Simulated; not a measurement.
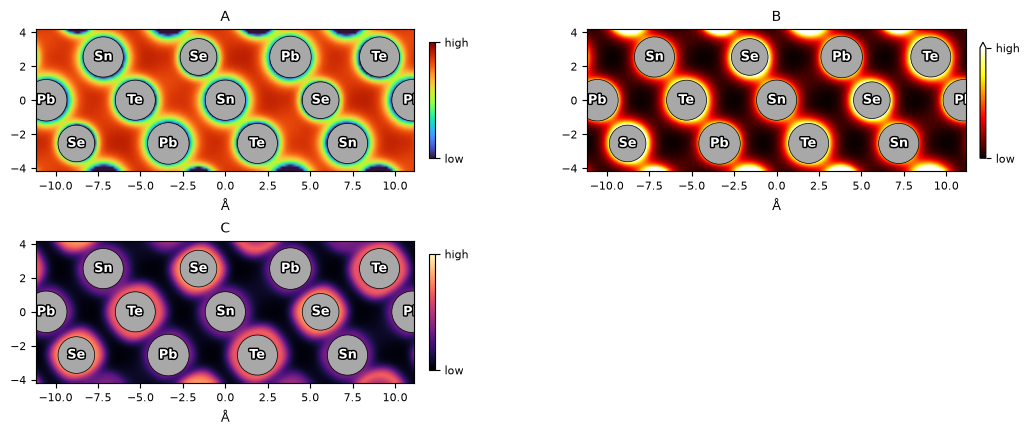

SnTePbSe: 3 fields on the (110) plane of the conventional cell, with unlabelled colour scales. Grey discs cover the atomic cores.

Space group R3m; a cell that goes back to a database of computed crystals (as listed there, or changed since), not necessarily the ambient phase; started from the database structure prototype, which need not be the ambient phase.

Method: DFT, PBE, plane waves, PAW.

The panels show electron localisation function, electrostatic potential energy of an electron and valence pseudo-density in some order. Assign them.

Answer. Panel A: electrostatic potential energy of an electron (low next to the atoms, rising into the space between them). Panel B: valence pseudo-density. Panel C: electron localisation function. From the grid: Sn–Se (3.00 Å): ρ is about 0.23 e/Å³ halfway; the ELF is about 0.40 at the midpoint. Pb–Se (3.11 Å): the density is about 0.2 e/Å³ at the midpoint; the ELF is about 0.25 at the midpoint.

Run time: the PBE single point behind this (4 atoms in its input) took 9.4 s on 4 threads of Arm Neoverse V2, with a peak memory of 0.57 GiB. Launch command: `dft run input.yaml --threads 4 --pin off --max-ram 4608MiB --backend cpu --events-out ev --progress --plain --runs-dir out`. The host was shared, and the program was a development build.
